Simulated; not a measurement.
```
Mg F
1.0
     4.69760    0.00000    0.00000
     0.00000    4.69760    0.00000
     0.00000    0.00000    3.09307
Mg F
2 4
Direct
  0.00000 0.00000 0.00000
  0.50000 0.50000 0.50000
  0.30356 0.30356 0.00000
  0.19644 0.80356 0.50000
  0.69644 0.69644 0.00000
  0.80356 0.19644 0.50000
```

Space group P4₂/mnm.

Theory: DFT PBE, scalar-relativistic, plane waves, PAW.

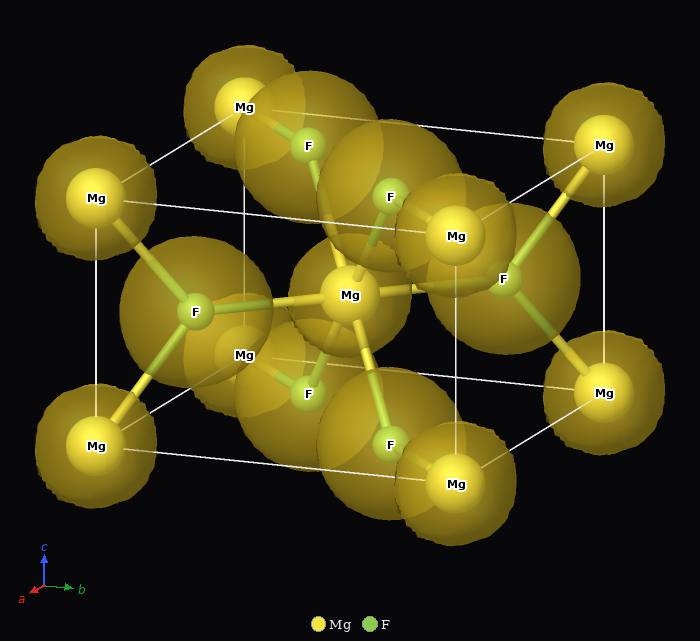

MgF2. Isosurface of the valence pseudo-density at 0.4 e/Å³ (yellow), seen slightly off an axis. Sticks mark near contacts.

The density is the valence pseudo-density of a PAW calculation; it isn't the true density close to the nuclei.

**Which contacts does the surface bridge?**

At this value the density breaks into separate islands; it holds about 85 % of the electrons treated as valence (semicore included). It bridges none of the near contacts. It is pinched off along the shortest Mg–F (2.02 Å) contacts. On the grid the lowest density along these lines, outside the cores, is 0.27 e/Å³ (Mg–F, 2.02 Å).

Timing: a run of the PBE cell relaxation behind this (6 atoms in its input) took 31 s (wall time) on 2 threads of Intel Xeon Platinum 8259CL (Skylake/Cascade Lake), with a peak memory of 0.45 GiB. The host was shared, and the program was a development build.
